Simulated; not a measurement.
ZrSe3. A set of calculations on one system.

Space group P2_1/m; not relaxed (largest force 0.4 eV/Å); the calculation finds a residual pressure of about 3 GPa at this fixed cell.

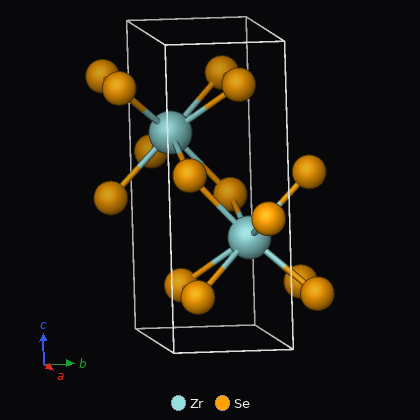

The conventional cell.

Input

```
crystal:
  lattice:
    - [5.4109, 0.0, 0.0]
    - [0.0, 3.7488, 0.0]
    - [-1.2294209091, 0.0, 9.3636349901]
  atoms:
    - { symbol: Zr, position: [0.285, 0.25, 0.656] }
    - { symbol: Zr, position: [0.715, 0.75, 0.344] }
    - { symbol: Se, position: [0.762, 0.25, 0.554] }
    - { symbol: Se, position: [0.238, 0.75, 0.446] }
    - { symbol: Se, position: [0.456, 0.25, 0.174] }
    - { symbol: Se, position: [0.544, 0.75, 0.826] }
    - { symbol: Se, position: [0.888, 0.25, 0.169] }
    - { symbol: Se, position: [0.112, 0.75, 0.831] }
basis:
  ecutwfc: 500
  fft_grid_basis: typed
kpoints:
  mp_grid: { grid: [6, 8, 4] }
hamiltonian:
  xc: pbe
  pseudopotentials: { kind: paw }
scf:
  occupations: { method: gaussian, width: 0.05 }
output:
  forces: true
  stress: true
  eigenvalues: true
  bader: true
  write_density: true
  volumetric_format: npy
  elf: true
```

Run with:

```sh
dft run input.yaml --threads 2 --pin off --max-ram 4096MiB --backend cpu --events-out ev --progress --plain --runs-dir out
```

The picture shows the conventional cell (a = 5.41 Å, b = 3.75 Å, c = 9.44 Å, α = 90.00°, β = 97.48°, γ = 90.00°).

These are results of DFT PBE, scalar-relativistic, plane waves, PAW, not measurements.

Core electrons are frozen (PAW), so the maps are meaningful between the atoms, not at the nuclei.

### 1. Bonding charge

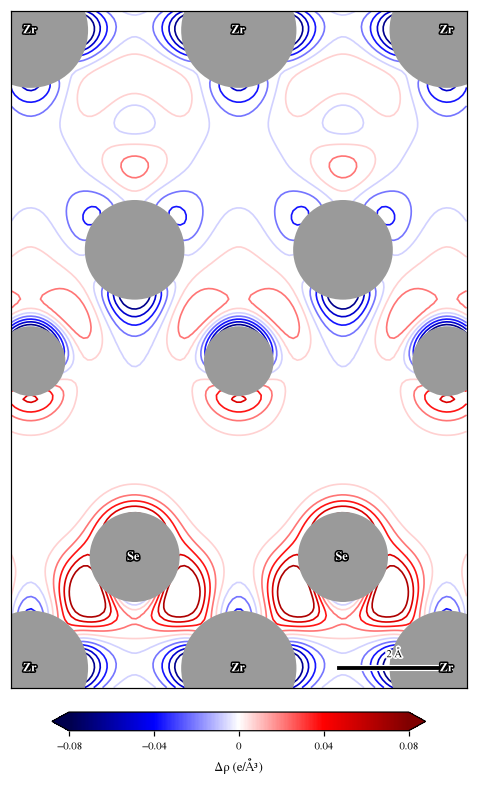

Density of the crystal less the sum of free-atom densities: a map on the (101) plane of the conventional cell, with grey discs over the atomic cores. Cores are masked to 1.0 Å (Zr) and 0.8 Å (Se).

Describe the bonding charge.

Answer. Se–Se (2.34 Å): Δρ is +0.06 e/Å³ at the midpoint (this contact isn't in the plane drawn).
Se–Zr (2.72 Å): Δρ is +0.09 e/Å³ at the midpoint.
Over the whole cell, outside the masked cores, the largest gain, 0.11 e/Å³, lies 1.0 Å from a selenium nucleus and 1.7 Å from a zirconium one, and the largest loss lies at the edge of the masked cores of Zr and Se.
In all about 0.21 e an atom is rearranged against the free atoms.
Bader charges: Zr +1.84 and Se −0.97 to −0.43 e.

### 2. One group of states

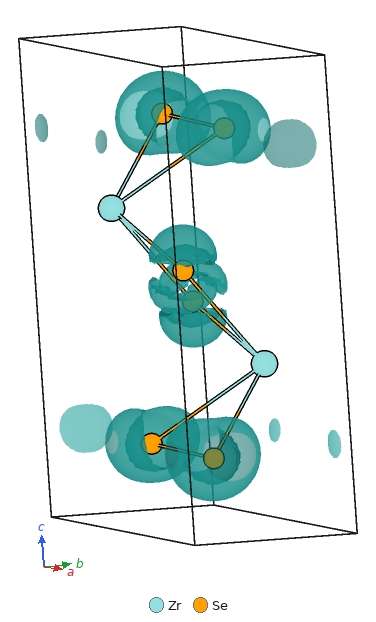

Density of the Kohn–Sham states from −4.0 to −2.0 eV about the valence-band maximum (the middle third of the upper valence band), scaled to one electron a cell: teal surface at 0.015 1/Å³, in the conventional cell seen at an oblique angle.

Describe these states.

Answer. Projected on a minimal set of atomic orbitals (Löwdin), they are Se 4p (80 %) and Zr 4d (15 %).
In space (atomic cells sized by Bader volumes) the density divides as Se about 90 % and Zr about 10 %.

### 3. Moving an atom

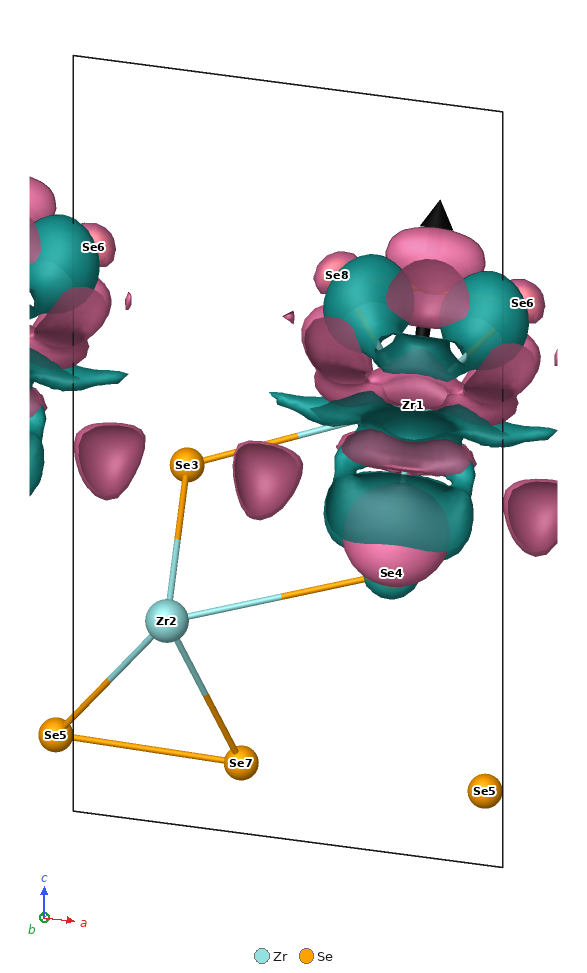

*Zr1 was moved by 0.15 Å roughly along [0 0 1] in the axes of the cell drawn (arrow, not to scale). Change of the density less the rigid motion of the neutral atom's own density: teal surfaces at +0.005 and pink ones at −0.005 e/Å³, in the cell of the calculation (origin moved) seen along the b axis.*

Not relaxed before the move (largest force component 0.4 eV/Å).

Describe the electronic response.

Answer. About 0.18 e is rearranged in the cell. Outside the cores the largest gain lies at the edge of the masked core of Zr, and the largest loss lies at the edge of the masked cores of Zr and Se.

What restoring force does the calculation give for this move?

Answer. The force on it changes by 2.32 eV/Å along the move, against it: a stiffness of about 15 eV/Å² for this sublattice shift.

### 4. Change of volume

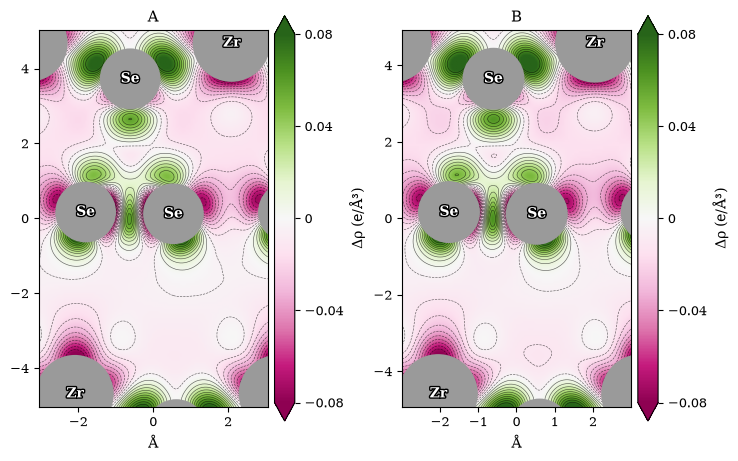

ZrSe3: deformation density on the (010) plane of the conventional cell at two volumes, with the same fractional coordinates and one colour scale. Grey discs cover the cores. Panel B has 94 % of the volume of panel A.

How do bonds, bonding charge and pressure respond to this change of volume?

Answer. From A to B, Se–Se goes from 2.34 to 2.30 Å, and Δρ at its midpoint from +0.057 to +0.062 e/Å³.
- The pressure is 3.1 GPa in A and 9.4 GPa in B.
- Bader charges in A: Zr +1.84 and Se −0.97 to −0.43 e; in B: Zr +1.81 and Se −0.96 to −0.43 e.
- The rearranged charge is 0.21 e an atom in A and 0.21 e in B.
- The scaled cell isn't relaxed: forces reach 1.3 eV/Å.

### 5. Another level of theory

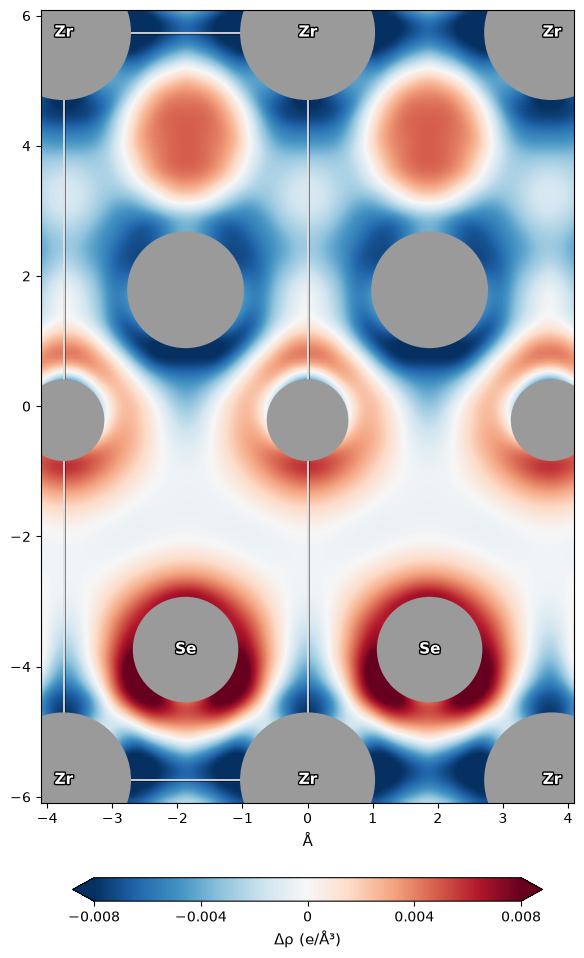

ZrSe3: difference of two self-consistent densities at the same geometry, ρ(r2SCAN) − ρ(PBE), on the (101) plane of the conventional cell. Grey discs cover the cores, where the PAW densities can't be compared. Cores are masked to 1.0 Å (Zr) and 0.8 Å (Se).

Both runs: unnamed code, scalar-relativistic, plane waves and PAW, same cutoff, k-points and PAW files (made with PBE).

What differs between the two levels of theory?

Answer. Against PBE, and outside the masked cores, the largest gain lies at the edge of the masked core of Se, and the largest loss lies at the edge of the masked core of Zr.
- Bader charges are Zr +1.84 and Se −0.97 to −0.43 e with PBE and Zr +1.97 and Se −1.04 to −0.46 e with r2SCAN.
- At this volume the pressure is 3 GPa with PBE and 2 GPa with r2SCAN.
- The gap on the mesh is 0.37 eV with PBE and 0.64 eV with r2SCAN.

### 6. Putting it together

Charge passes from Zr (Pauling electronegativity 1.33) to Se (2.55), the direction that the scale predicts; the Bader charges fall short of whole formal charges, as they usually do. The two pressures give a mean stiffness −ΔP/Δln V of about 103 GPa over this range, with the atoms held at their fractional positions.

Run times: 5 timed runs behind this (inputs of 8 atoms) needed 64 s to 2.6 min of wall time each (median 2.1 min), on 2 threads of Arm Neoverse N1. The hosts were shared, so the times are rough. The program was a development build.
